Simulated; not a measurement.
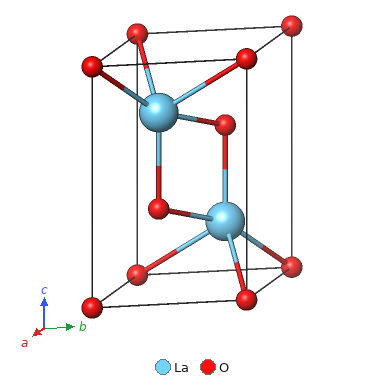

System: La₂O₃, space group P-3m1 (No. 164). The picture shows the cell.

Structure:
```yaml
crystal:
  lattice:
    - [3.93078, 0.00000, 0.00000]
    - [-1.96539, 3.40415, 0.00000]
    - [0.00000, 0.00000, 6.11195]
  atoms:
    - { symbol: La, position: [0.33333, 0.66667, 0.24624] }
    - { symbol: La, position: [0.66667, 0.33333, 0.75376] }
    - { symbol: O, position: [0.00000, 0.00000, 0.00000] }
    - { symbol: O, position: [0.33333, 0.66667, 0.64589] }
    - { symbol: O, position: [0.66667, 0.33333, 0.35411] }
```

Computed with an electronic-structure code: Born effective charges by linear response at the zone centre, in units of the proton charge, Cartesian axes of the given cell; plane-wave DFT, no spin polarisation. Level: PBE.

```
         setting                                         value
          k mesh                                         8×8×4
     occupations                                         fixed
      potentials                                    built-in PAW
     wave cutoff                                        420 eV
  density cutoff                                       1680 eV
program settings  xc grid level 2, xc grid task field_response
```

Predict the mean Born effective charge of each atom. The cases: La 1; La 2; O 1; O 2; O 3.

La 1 and La 2 share the largest size, 4.09 e, and the charges add up to 0.00 e. La 1 and La 2 are equally anisotropic; for La 1: its diagonal components run from 3.84 to 4.22 e. The Born charge xx, in e, is 4.222 for La 1, 4.222 for La 2, −2.715 for O 1, −2.864 for O 2 and −2.864 for O 3. The Born charge zz, in e, is 3.840 for La 1, 3.840 for La 2, −2.588 for O 1, −2.546 for O 2 and −2.546 for O 3.

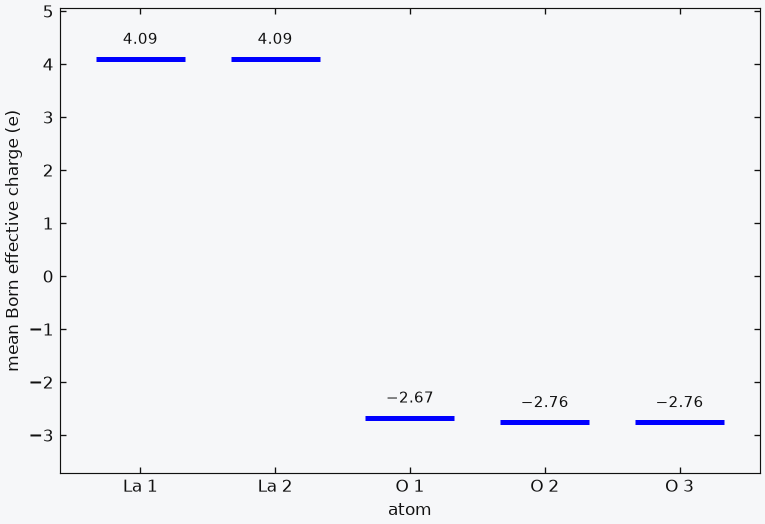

Caveats: spin-orbit coupling left out, heavy elements.

The run behind this (5 atoms in its input) took 96 s on 2 threads of Arm Neoverse V2, with a peak memory of 1 GiB. The command was `dft run input.yaml --threads 2 --pin off --max-ram 5632MiB --backend cpu --events-out ev --progress --plain --runs-dir out`. The host was shared, so the time is rough. The program was a development build.
